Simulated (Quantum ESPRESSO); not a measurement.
**Projected density-of-states run of CoO (part 2 of 3)**

The same run, continued: CoO (2 atoms in the cell); Kohn-Sham DFT of a periodic cell, PBEsol with D3, DFT+U, SSSP 1.3 efficiency PBE, spin-polarised (Quantum ESPRESSO 7.5); cutoff 748.31 eV, 4×4×4 k-mesh, cold smearing of 0.136 eV, collinear spins. The structure derives from a Materials Project entry.

Geometry of the input (Å; fractional positions):
```
1.5055  0.8692  2.4399
-1.5055  0.8692  2.4399
0.0000  -1.7384  2.4399
Co 0.0000  0.0000  0.0000
O  0.5000  0.5000  0.5000
```

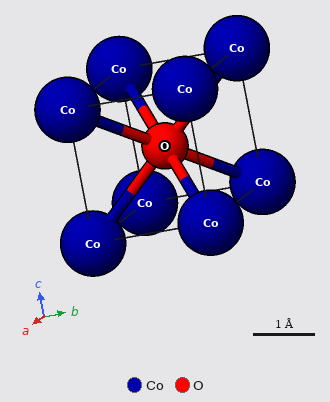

*The structure as given in the input (ball-and-stick view of the cell of the calculation, seen slightly off an axis). An atom can appear more than once, as a periodic image.*

Output, continued
```
     total energy              =    -339.05453342 Ry
     estimated scf accuracy    <       0.07261612 Ry

     total magnetization       =     3.00 Bohr mag/cell
     absolute magnetization    =     3.00 Bohr mag/cell

     iteration #  6     ecut=    55.00 Ry     beta= 0.30
     Davidson diagonalization with overlap
     ethr =  3.16E-04,  avg # of iterations =  1.0

     total energy              =    -339.07488269 Ry
     estimated scf accuracy    <       0.02788171 Ry

     total magnetization       =     3.03 Bohr mag/cell
     absolute magnetization    =     3.04 Bohr mag/cell

     iteration #  7     ecut=    55.00 Ry     beta= 0.30
     Davidson diagonalization with overlap
     ethr =  1.21E-04,  avg # of iterations =  1.2

     total energy              =    -339.08344536 Ry
     estimated scf accuracy    <       0.02107656 Ry

     total magnetization       =     3.03 Bohr mag/cell
     absolute magnetization    =     3.04 Bohr mag/cell

     iteration #  8     ecut=    55.00 Ry     beta= 0.30
     Davidson diagonalization with overlap
     ethr =  9.16E-05,  avg # of iterations =  1.2

     total energy              =    -339.08806264 Ry
     estimated scf accuracy    <       0.01068154 Ry

     total magnetization       =     3.02 Bohr mag/cell
     absolute magnetization    =     3.02 Bohr mag/cell

     iteration #  9     ecut=    55.00 Ry     beta= 0.30
     Davidson diagonalization with overlap
     ethr =  4.64E-05,  avg # of iterations =  1.1

     total energy              =    -339.02943095 Ry
     estimated scf accuracy    <       0.01258212 Ry

     total magnetization       =     3.00 Bohr mag/cell
     absolute magnetization    =     3.01 Bohr mag/cell

     iteration # 10     ecut=    55.00 Ry     beta= 0.30
     Davidson diagonalization with overlap
     ethr =  4.64E-05,  avg # of iterations =  1.5

     total energy              =    -338.95448076 Ry
     estimated scf accuracy    <       0.01400493 Ry

     total magnetization       =     3.01 Bohr mag/cell
     absolute magnetization    =     3.02 Bohr mag/cell

[... 94 further cycles ...]
     iteration #105     ecut=    55.00 Ry     beta= 0.30
     Davidson diagonalization with overlap
     ethr =  1.51E-10,  avg # of iterations =  1.5

     WARNING: integrated charge=    23.00000749, expected=    23.00000000

     total energy              =    -339.17499336 Ry
     estimated scf accuracy    <       0.00000003 Ry

     total magnetization       =     3.00 Bohr mag/cell
     absolute magnetization    =     3.01 Bohr mag/cell

     iteration #106     ecut=    55.00 Ry     beta= 0.30
     Davidson diagonalization with overlap
     ethr =  1.21E-10,  avg # of iterations =  3.0

     WARNING: integrated charge=    23.00001205, expected=    23.00000000

     total energy              =    -339.17502537 Ry
     estimated scf accuracy    <       0.00000002 Ry

     total magnetization       =     3.00 Bohr mag/cell
     absolute magnetization    =     3.01 Bohr mag/cell

     iteration #107     ecut=    55.00 Ry     beta= 0.30
     Davidson diagonalization with overlap
     ethr =  8.39E-11,  avg # of iterations =  1.5

     total energy              =    -339.17502360 Ry
     estimated scf accuracy    <       0.00000001 Ry

     total magnetization       =     3.00 Bohr mag/cell
     absolute magnetization    =     3.01 Bohr mag/cell

     iteration #108     ecut=    55.00 Ry     beta= 0.30
     Davidson diagonalization with overlap
     ethr =  4.95E-11,  avg # of iterations =  2.0

     total energy              =    -339.17502535 Ry
     estimated scf accuracy    <          5.2E-09 Ry

     total magnetization       =     3.00 Bohr mag/cell
     absolute magnetization    =     3.01 Bohr mag/cell

     iteration #109     ecut=    55.00 Ry     beta= 0.30
     Davidson diagonalization with overlap
     ethr =  2.28E-11,  avg # of iterations =  1.6

     WARNING: integrated charge=    22.99999674, expected=    23.00000000

     total energy              =    -339.17502439 Ry
     estimated scf accuracy    <          4.4E-09 Ry

     total magnetization       =     3.00 Bohr mag/cell
     absolute magnetization    =     3.01 Bohr mag/cell

     iteration #110     ecut=    55.00 Ry     beta= 0.30
     Davidson diagonalization with overlap
     ethr =  1.92E-11,  avg # of iterations =  2.4

     total energy              =    -339.17502506 Ry
     estimated scf accuracy    <          3.0E-09 Ry

     total magnetization       =     3.00 Bohr mag/cell
     absolute magnetization    =     3.01 Bohr mag/cell

     iteration #111     ecut=    55.00 Ry     beta= 0.30
     Davidson diagonalization with overlap
     ethr =  1.30E-11,  avg # of iterations =  2.0

     total energy              =    -339.17502526 Ry
     estimated scf accuracy    <          9.1E-10 Ry

     total magnetization       =     3.00 Bohr mag/cell
     absolute magnetization    =     3.01 Bohr mag/cell

     iteration #112     ecut=    55.00 Ry     beta= 0.30
     Davidson diagonalization with overlap
     ethr =  3.96E-12,  avg # of iterations =  2.0

     total energy              =    -339.17502532 Ry
     estimated scf accuracy    <          5.8E-10 Ry

     total magnetization       =     3.00 Bohr mag/cell
     absolute magnetization    =     3.01 Bohr mag/cell

     iteration #113     ecut=    55.00 Ry     beta= 0.30
     Davidson diagonalization with overlap
     ethr =  2.53E-12,  avg # of iterations =  2.0

     total energy              =    -339.17502535 Ry
     estimated scf accuracy    <          4.3E-10 Ry

     total magnetization       =     3.00 Bohr mag/cell
     absolute magnetization    =     3.01 Bohr mag/cell

     iteration #114     ecut=    55.00 Ry     beta= 0.30
     Davidson diagonalization with overlap
     ethr =  1.88E-12,  avg # of iterations =  2.0

     Magnetic moment per site  (integrated on atomic sphere of radius R)
     atom   1 (R=0.292)  charge= 14.5478  magn=  2.6846
     atom   2 (R=0.292)  charge=  5.8079  magn=  0.1439

     End of self-consistent calculation

     =================== HUBBARD OCCUPATIONS ===================
     ------------------------ ATOM    1 ------------------------
     Tr[ns(  1)] (up, down, total) =   4.98236  2.17755  7.15991
     Atomic magnetic moment for atom   1 =   2.80481
     SPIN  1
     eigenvalues:
       0.996  0.996  0.997  0.997  0.997
     eigenvectors (columns):
       0.586  0.000 -0.001 -0.788  0.189
       0.419  0.305  0.397  0.456  0.605
      -0.242  0.529  0.685 -0.264 -0.350
       0.325 -0.686  0.529  0.158 -0.345
      -0.563 -0.396  0.306 -0.276  0.597
     occupation matrix ns (before diag.):
       0.997 -0.000  0.000 -0.000  0.000
      -0.000  0.997 -0.000  0.000  0.000
       0.000 -0.000  0.997  0.001  0.000
      -0.000  0.000  0.001  0.996 -0.000
       0.000  0.000  0.000 -0.000  0.996
     SPIN  2
     eigenvalues:
       0.025  0.087  0.088  0.987  0.990
     eigenvectors (columns):
      -0.816  0.001 -0.156  0.000 -0.557
       0.291 -0.411  0.565  0.290 -0.586
      -0.168 -0.704 -0.332  0.502  0.338
       0.235 -0.500 -0.372 -0.706 -0.241
      -0.408 -0.293  0.638 -0.407  0.418
     occupation matrix ns (before diag.):
       0.326  0.309 -0.178  0.133 -0.231
       0.309  0.467 -0.045 -0.061 -0.319
      -0.178 -0.045  0.416 -0.390 -0.061
       0.133 -0.061 -0.390  0.584  0.174
      -0.231 -0.319 -0.061  0.174  0.384

     Number of occupied Hubbard levels =    7.1599

 ------ SPIN UP ------------

          k = 0.0000 0.0000 0.0000 (   893 PWs)   bands (ev):

   -83.6138 -47.2703 -46.9990 -46.2860  -5.9312   5.5542   6.0691   6.3610
     6.5406   6.6284  11.1900  11.2700  11.2733  14.7830  30.2287  31.4338
    31.5919  31.8152  34.8465  35.0012  35.2263

          k = 0.0000-0.2872 0.1023 (   894 PWs)   bands (ev):

   -83.6125 -47.2784 -47.0017 -46.2998  -5.2964   5.4036   5.4289   5.7664
     6.1190   6.9124   9.4212  12.1638  12.2071  17.6128  25.1190  29.0611
    29.2194  33.1368  34.7329  34.9186  40.4173

          k =-0.0000 0.5745-0.2046 (   886 PWs)   bands (ev):

   -83.6114 -47.2865 -47.0044 -46.3131  -4.5319   4.4156   4.8622   4.9400
     6.3981   7.2848   9.2259  12.9889  13.0337  18.7038  23.3435  26.8660
    26.9906  34.0768  38.0246  38.2617  38.8508

          k =-0.2487 0.1436 0.1023 (   894 PWs)   bands (ev):

   -83.6122 -47.2786 -47.0122 -46.2887  -5.2988   5.0791   5.4555   5.6353
     6.7307   6.8896   9.2549  12.1616  12.2528  17.5703  25.0783  29.1908
    29.2331  32.8652  34.8558  34.9657  40.3469

          k =-0.2487-0.1436 0.2046 (   881 PWs)   bands (ev):

   -83.6116 -47.2776 -47.0118 -46.2986  -5.2472   5.1434   5.3935   6.3224
     6.5908   6.9078  10.2515  10.8335  10.9585  18.7403  26.1016  26.2647
    29.2661  29.5114  39.7483  39.9545  41.4826

          k =-0.2487 0.7181-0.1023 (   887 PWs)   bands (ev):

   -83.6100 -47.2857 -47.0145 -46.3121  -4.7234   5.2164   5.4199   5.5423
     6.4917   7.3196   9.0573  10.9692  11.5760  20.7071  22.9108  24.6507
    28.4485  31.7077  39.0132  40.6791  41.4178

          k =-0.2487 0.4308 0.0000 (   887 PWs)   bands (ev):

   -83.6104 -47.2866 -47.0149 -46.3024  -4.7612   4.7022   5.0909   5.7235
     6.7373   7.1390   9.4993  10.4319  12.8320  20.2713  24.0313  24.0982
    28.3272  34.3744  35.8453  37.8324  41.4312

          k = 0.4975-0.2872-0.2046 (   886 PWs)   bands (ev):

   -83.6108 -47.2872 -47.0247 -46.2912  -4.5377   4.0519   4.8754   5.0615
     6.9624   7.2706   8.9061  12.9671  13.1010  18.6206  23.3442  26.9661
    27.0197  33.7934  38.1324  38.3226  38.8105

          k = 0.4975-0.5745-0.1023 (   887 PWs)   bands (ev):

   -83.6098 -47.2859 -47.0248 -46.3012  -4.7262   4.8561   5.4749   5.6336
     7.0247   7.1925   8.8625  10.9828  11.5817  20.6912  22.8674  24.6808
    28.4423  31.7470  39.0215  40.6043  41.4153

          k = 0.4975 0.2872-0.4093 (   914 PWs)   bands (ev):

   -83.6099 -47.2846 -47.0243 -46.3107  -4.9327   5.1115   6.4785   7.1621
     7.1892   7.6379   7.6517   9.8266   9.9386  19.3297  23.8494  24.9934
    29.4186  29.6555  40.9265  43.5819  44.8228

          k = 0.2487 0.1436 0.1023 (   894 PWs)   bands (ev):

   -83.6125 -47.2784 -47.0017 -46.2998  -5.2964   5.4035   5.4290   5.7664
     6.1190   6.9124   9.4212  12.1637  12.2072  17.6128  25.1190  29.0611
    29.2194  33.1368  34.7330  34.9185  40.4173

          k = 0.2487-0.1436 0.2046 (   881 PWs)   bands (ev):

   -83.6113 -47.2877 -47.0064 -46.2937  -5.2447   4.9677   5.8644   6.1945
     6.5396   6.8307  10.1517  10.8630  10.9461  18.7513  25.9814  26.4690
    29.2718  29.4220  39.7582  40.0694  41.5995

          k = 0.2487 0.7181-0.1023 (   887 PWs)   bands (ev):

   -83.6098 -47.2956 -47.0090 -46.3076  -4.7255   5.3400   5.5247   5.6148
     6.4703   7.0025   9.0465  10.9435  11.5916  20.7912  22.8514  24.7482
    28.3331  31.8381  38.8561  40.6658  41.4159

          k = 0.2487 0.4308 0.0000 (   887 PWs)   bands (ev):

   -83.6105 -47.2865 -47.0044 -46.3135  -4.7631   4.8907   5.2601   5.9676
     6.0597   7.0542   9.6021  10.4043  12.8831  20.3483  24.0285  24.1653
    28.2580  34.1600  35.9616  37.8258  41.4970

          k = 0.0000 0.2872 0.2046 (   881 PWs)   bands (ev):

   -83.6116 -47.2776 -47.0118 -46.2986  -5.2472   5.1431   5.3940   6.3228
     6.5903   6.9078  10.2514  10.8334  10.9586  18.7403  26.1015  26.2649
    29.2659  29.5115  39.7483  39.9547  41.4826

          k = 0.0000 0.0000 0.3070 (   896 PWs)   bands (ev):

   -83.6121 -47.2785 -47.0131 -46.2890  -5.2882   5.0899   5.4353   5.6334
     6.7216   6.8975   9.2860  12.1370  12.2506  17.5703  25.1735  29.0207
    29.1758  32.7790  34.8143  34.8844  40.5192

          k =-0.0000 0.8617 0.0000 (   888 PWs)   bands (ev):

   -83.6103 -47.2865 -47.0157 -46.3026  -4.7491   4.7041   5.0618   5.7253
     6.7446   7.1442   9.5213  10.4349  12.8298  20.2566  23.9854  24.1385
    28.2010  34.2579  35.9250  37.7699  41.6299

          k =-0.0000 0.5745 0.1023 (   891 PWs)   bands (ev):

   -83.6100 -47.2857 -47.0145 -46.3121  -4.7237   5.2245   5.4315   5.5272
     6.4980   7.3118   9.0606  10.9800  11.5522  20.6762  23.0200  24.6014
    28.3649  31.8313  38.9134  40.7186  41.3963

          k = 0.7462-0.1436-0.1023 (   887 PWs)   bands (ev):

   -83.6098 -47.2859 -47.0248 -46.3012  -4.7262   4.8563   5.4747   5.6338
     7.0248   7.1920   8.8624  10.9827  11.5818  20.6913  22.8674  24.6808
    28.4423  31.7471  39.0214  40.6042  41.4152

          k = 0.7462-0.4308 0.0000 (   888 PWs)   bands (ev):

   -83.6100 -47.2864 -47.0266 -46.2916  -4.7565   4.8953   5.1503   5.2355
     7.0871   7.0996   9.6020  10.1942  12.9285  20.2450  23.9627  24.0718
    28.3552  34.2371  36.0131  37.4802  41.6828

          k = 0.7462 0.4308-0.3070 (   890 PWs)   bands (ev):

   -83.6097 -47.2857 -47.0256 -46.3015  -4.7149   4.8570   5.4527   5.6244
     7.0323   7.2022   8.8976  10.9989  11.5517  20.6478  22.9003  24.6579
    28.2982  31.8354  38.9676  40.5238  41.4711

          k = 0.7462 0.1436-0.2046 (   892 PWs)   bands (ev):

   -83.6092 -47.2852 -47.0244 -46.3110  -4.6898   5.2254   5.2602   6.0286
     7.4497   7.6396   9.0994   9.3303  10.7996  21.8052  23.7120  23.8200
    26.1853  34.7367  34.7429  42.6319  43.6946

          k = 0.4975 0.0000 0.0000 (   887 PWs)   bands (ev):

   -83.6104 -47.2866 -47.0149 -46.3024  -4.7612   4.7023   5.0912   5.7230
     6.7374   7.1388   9.4994  10.4317  12.8321  20.2714  24.0314  24.0981
    28.3273  34.3742  35.8455  37.8322  41.4313

          k = 0.4975-0.2872 0.1023 (   891 PWs)   bands (ev):

   -83.6095 -47.2958 -47.0197 -46.2963  -4.7284   5.0063   5.5107   5.7311
     6.6356   7.3761   8.7222  10.9338  11.6410  20.6789  23.0022  24.5903
    28.4788  31.8717  38.8898  40.4838  41.3271

          k = 0.4975 0.5745-0.2046 (   892 PWs)   bands (ev):

   -83.6090 -47.2949 -47.0193 -46.3064  -4.6970   5.4498   5.4849   6.0784
     7.1401   7.2409   9.1537   9.3333  10.9058  21.7973  23.7029  23.8395
    26.3738  34.5739  34.7142  42.6048  43.6954

          k = 0.4975 0.2872-0.1023 (   891 PWs)   bands (ev):

   -83.6100 -47.2857 -47.0145 -46.3121  -4.7237   5.2240   5.4317   5.5271
     6.4983   7.3120   9.0607  10.9801  11.5521  20.6761  23.0200  24.6014
    28.3649  31.8312  38.9135  40.7187  41.3963

          k =-0.4975-0.2872-0.2046 (   886 PWs)   bands (ev):

   -83.6114 -47.2865 -47.0044 -46.3131  -4.5319   4.4156   4.8621   4.9401
     6.3981   7.2848   9.2259  12.9889  13.0337  18.7038  23.3435  26.8660
    26.9906  34.0768  38.0247  38.2616  38.8508

          k =-0.4975-0.5745-0.1023 (   887 PWs)   bands (ev):

   -83.6098 -47.2956 -47.0090 -46.3076  -4.7255   5.3400   5.5246   5.6148
     6.4703   7.0025   9.0465  10.9435  11.5916  20.7912  22.8514  24.7482
    28.3331  31.8381  38.8561  40.6658  41.4159

          k =-0.4975 0.2872-0.4093 (   914 PWs)   bands (ev):

   -83.6091 -47.3046 -47.0135 -46.3012  -4.9368   5.7750   6.4895   6.7212
     7.0982   7.4240   7.5704   9.9053   9.9068  19.3795  23.7834  25.2121
    29.4585  29.5921  40.8023  43.4642  44.9051

          k =-0.7462-0.1436-0.1023 (   887 PWs)   bands (ev):

   -83.6100 -47.2857 -47.0145 -46.3120  -4.7234   5.2169   5.4197   5.5424
     6.4914   7.3195   9.0572  10.9691  11.5761  20.7072  22.9108  24.6508
    28.4485  31.7078  39.0131  40.6790  41.4178

          k =-0.7462-0.4308 0.0000 (   888 PWs)   bands (ev):

   -83.6103 -47.2865 -47.0157 -46.3026  -4.7491   4.7040   5.0614   5.7258
     6.7445   7.1444   9.5212  10.4351  12.8297  20.2565  23.9854  24.1386
    28.2010  34.2581  35.9248  37.7701  41.6298

          k =-0.7462 0.4308-0.3070 (   890 PWs)   bands (ev):

   -83.6094 -47.2957 -47.0205 -46.2965  -4.7169   4.9932   5.4975   5.7230
     6.6365   7.3941   8.7529  10.9375  11.6360  20.6661  22.9207  24.6269
    28.4159  31.8342  38.9384  40.3775  41.3853

          k =-0.7462 0.1436-0.2046 (   892 PWs)   bands (ev):

   -83.6090 -47.2949 -47.0193 -46.3064  -4.6970   5.4501   5.4854   6.0784
     7.1393   7.2405   9.1538   9.3332  10.9060  21.7972  23.7029  23.8395
    26.3741  34.5738  34.7140  42.6048  43.6954

          k = 0.0000-0.5745-0.4093 (   914 PWs)   bands (ev):

   -83.6099 -47.2846 -47.0243 -46.3106  -4.9327   5.1122   6.4788   7.1614
     7.1891   7.6378   7.6515   9.8266   9.9387  19.3298  23.8493  24.9937
    29.4185  29.6556  40.9263  43.5818  44.8229

          k = 0.0000-0.8617-0.3070 (   890 PWs)   bands (ev):

   -83.6097 -47.2857 -47.0256 -46.3015  -4.7149   4.8573   5.4525   5.6246
     7.0324   7.2017   8.8975  10.9988  11.5518  20.6479  22.9003  24.6580
    28.2982  31.8355  38.9675  40.5237  41.4710

          k =-0.0000 0.0000-0.6139 (   886 PWs)   bands (ev):

   -83.6106 -47.2869 -47.0264 -46.2918  -4.5131   4.0547   4.8326   5.0530
     6.9697   7.2952   8.9493  12.9621  13.0950  18.5546  23.4588  26.7675
    26.9231  33.6725  38.1828  38.1870  38.9564

 ------ SPIN DOWN ----------

          k = 0.0000 0.0000 0.0000 (   893 PWs)   bands (ev):

   -79.9577 -43.4709 -43.3898 -43.1094  -5.6377   8.7019   8.7025  11.4880
    11.5192  11.5830  15.4020  16.7592  16.8985  17.1337  30.3445  32.2383
    32.3636  32.6244  36.1560  36.1860  36.3497

          k = 0.0000-0.2872 0.1023 (   894 PWs)   bands (ev):

   -79.9559 -43.4810 -43.3928 -43.1256  -5.0098   7.1670   8.3870  10.4759
    10.8216  11.6654  17.2353  17.8095  18.1719  18.1821  25.7779  30.0423
    30.1966  33.6483  35.5630  35.8484  41.0380

          k =-0.0000 0.5745-0.2046 (   886 PWs)   bands (ev):

   -79.9543 -43.4914 -43.3959 -43.1411  -4.2578   5.3755   8.0428  10.2377
    10.8145  11.9279  17.7593  18.8306  19.1037  19.1747  24.0818  27.6848
    27.8080  34.8009  38.7503  39.0852  39.2174

          k =-0.2487 0.1436 0.1023 (   894 PWs)   bands (ev):

   -79.9554 -43.4815 -43.4053 -43.1125  -5.0112   7.8924   8.7826   9.8578
    10.7767  11.1587  16.9536  17.9729  18.1619  18.2856  25.9078  29.9378
    30.0294  33.8147  35.6195  35.9068  41.0468

          k =-0.2487-0.1436 0.2046 (   881 PWs)   bands (ev):
```

The Quantum ESPRESSO run behind this (2 atoms in its input) took 3.6 min of wall time on one thread of AMD EPYC 7B13 (Zen 3). The host was shared with other jobs.
